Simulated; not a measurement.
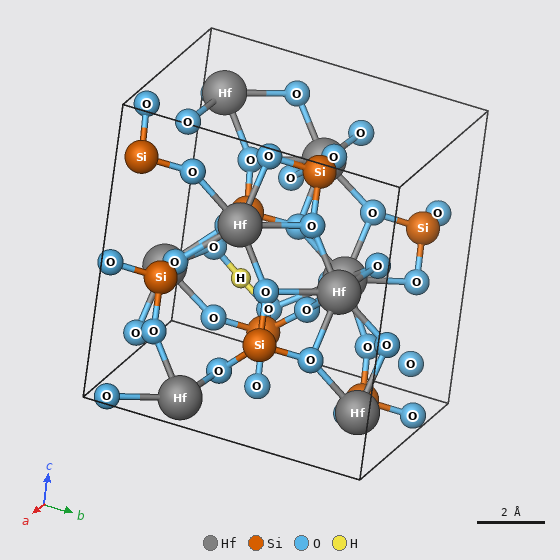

Drawn in the ball-and-stick manner and seen slightly off an axis. The parallelepiped is the supercell. The host is HfSiO4, in a cell of 48 sites, and the cell carries a charge of +1.

Q: What kind of defect was put in?

A: An interstitial hydrogen atom. It is bonded to two O in a nearly linear arrangement at about 1.3 Å. Some metal-metal contacts may not be counted.

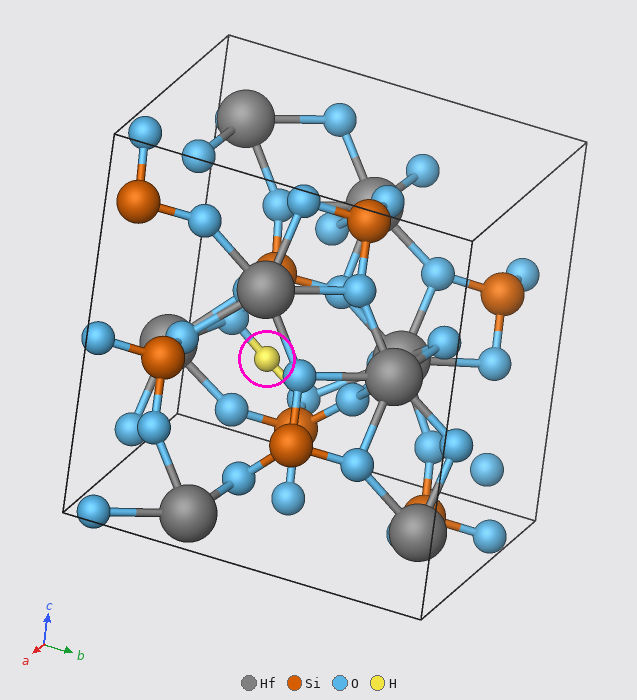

The same cell with a ring at the defect's site.

The atoms were relaxed in the host's cell with the program, DFT PBE, scalar-relativistic, plane waves, PAW.

Cost: the PBE relaxation behind this (49 atoms in its input) needed 3 min on 4 threads of Intel Xeon Platinum 8375C (Ice Lake), with a peak memory of 2.3 GiB. The machine was shared, and the program was a development build.
